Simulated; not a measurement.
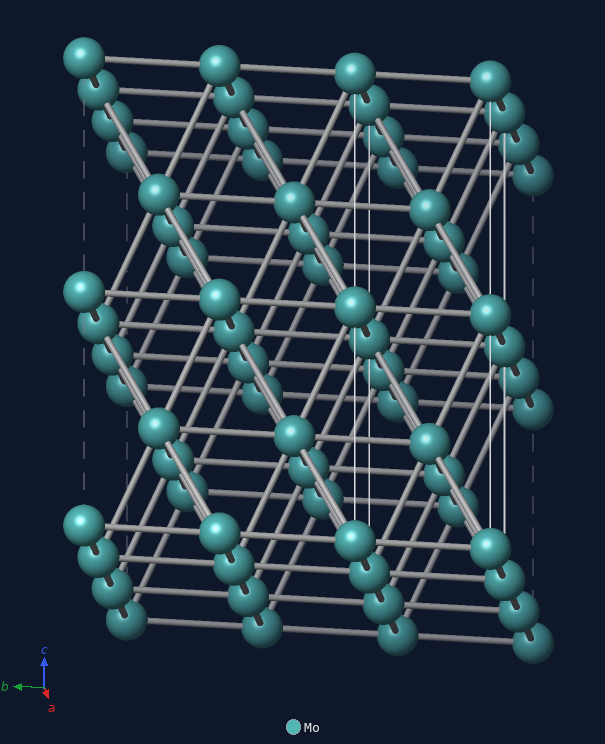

The structure above is drawn in ball-and-stick style and viewed from a general direction. Solid lines give the unit cell, repeated here 3×3×1 times. Cell: a = 2.698 Å, b = 2.704 Å, c = 9.291 Å, α = 90.00°, β = 90.00°, γ = 110.03°.

The element is molybdenum. Strictly the space group is Fmmm (No. 69, within 0.01 Å). It is a distorted form of a body-centred cubic structure, space group Im-3m (No. 229) within 0.25 Å: body-centred cubic (W type). The cell holds four atoms. Each Mo has eight Mo in a cubic arrangement at about 2.7 to 2.8 Å. Some metal-metal contacts may not be counted. The bonds build a three-dimensional framework.

The model was built from a structure based on an entry of the Crystallography Open Database. It was relaxed with DFT PBE, scalar-relativistic, plane waves, PAW under a constraint or pressure on the cell, so some stress remains.

The PBE cell relaxation behind this (4 atoms in its input) needed 2.2 min on 4 threads of Intel Xeon at 2.5 GHz (Skylake/Cascade Lake), with a peak memory of 0.77 GiB. The host was shared, and the program was a development build.
